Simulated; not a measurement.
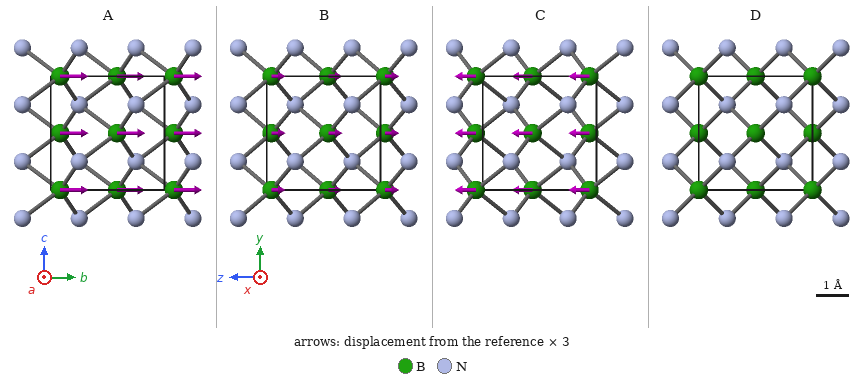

Energy scan for crystalline BN (F-43m), in which the whole B sublattice is shifted rigidly, along Cartesian [0 0 1], all else fixed. The picture is a ball-and-stick view of the conventional cell (4 times the calculation's cell), seen along the a axis. Purple arrows: displacements from the reference. Lengths and directions refer to the drawn axes.

Theory: DFT PBE, scalar-relativistic, plane waves, PAW. (plane-wave cutoff 420 eV; k-point mesh 12 × 12 × 12; occupations gaussian; smearing width 0.05 eV; no spin polarisation). Energies (free energies at the smearing named) are counted from the relaxed crystal.

Rank the frames from lowest to highest energy.

Lowest first: D (the displacement 0.00 Å, 0 meV/cell), B (the displacement −0.15 Å, 260 meV/cell), C (the displacement 0.225 Å, 566 meV/cell), A (the displacement −0.30 Å, 963 meV/cell). Over the whole scan: of the computed points the lowest is at the displacement 0.00 Å, 0 meV/cell. At the ends of the scan the energy is 963 meV/cell (−0.30 Å) and 963 meV/cell (0.30 Å). A fit over the points gives a curvature at zero of about 24 eV/Å² per cell. The well is symmetric. At the highest point the shortest interatomic distance is 1.42 Å, against 1.57 Å in the reference. The distortion takes the space group from F-43m to Imm2.

Timing: 9 of the runs behind this (PBE single point; inputs of 2 atoms) took 0.79 to 3.6 s of wall time each (median 2.4 s), on one thread of Arm Neoverse V2. Launch command: `dft run input.yaml --threads 1 --pin off --max-ram 2560MiB --backend cpu --events-out ev --progress --plain --runs-dir out`. The hosts were shared with other jobs. The program was a development build.
